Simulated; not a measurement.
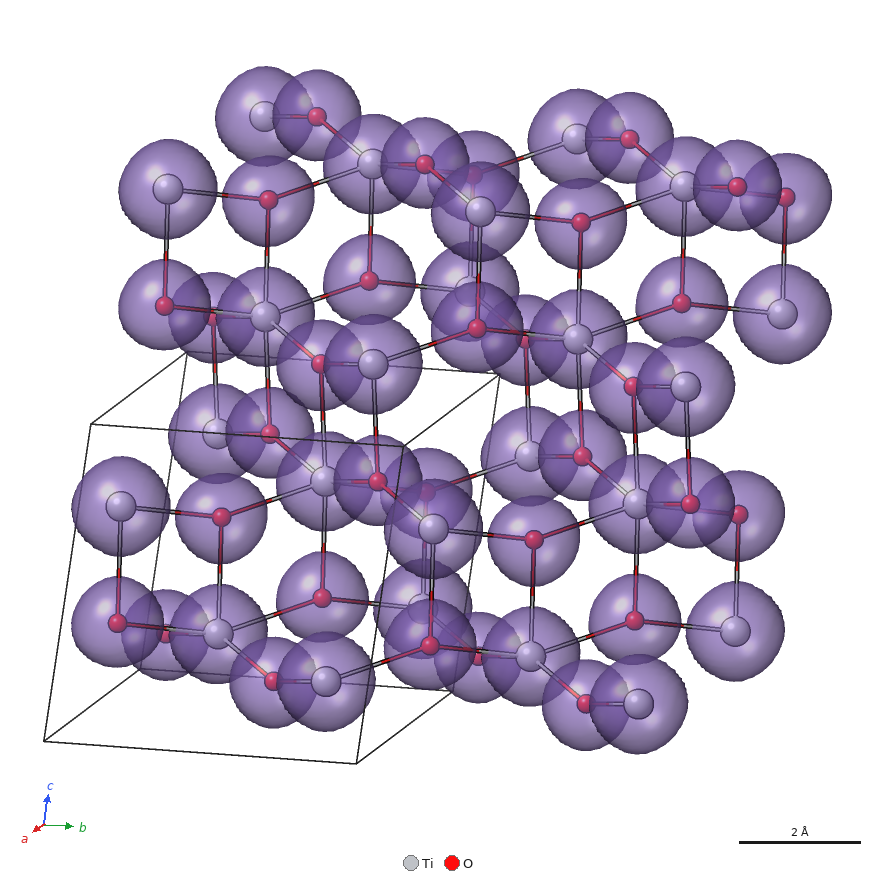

TiO$_{2}$. Isosurface of the valence pseudo-density at 1 e/Å³ (purple), seen slightly off an axis. Sticks mark near contacts.

Space group C2/c; a cell that goes back to a database of computed crystals (as listed there, or changed since), not necessarily the ambient phase; computed without spin polarisation.

These are results of DFT PBE, scalar-relativistic, plane waves, PAW, not measurements.

Core electrons are frozen (PAW), and the valence fields are smoothed inside the atomic spheres.

What does this surface tell about the bonding?

At this value the density breaks into separate islands; it holds about 70 % of the electrons treated as valence (semicore included). It bridges none of the near contacts. It is pinched off along the shortest Ti–O (1.93 Å) and Ti–O (1.98 Å) contacts. On the grid the lowest density along these lines, outside the cores, is 0.75 e/Å³ (Ti–O, 1.93 Å) and 0.67 e/Å³ (Ti–O, 1.98 Å).

Timing: a run of the PBE single point behind this (6 atoms in its input) took 14 s of wall time on one thread of Arm Neoverse V2, with a peak memory of 0.43 GiB. The host was shared, and the program was a development build.
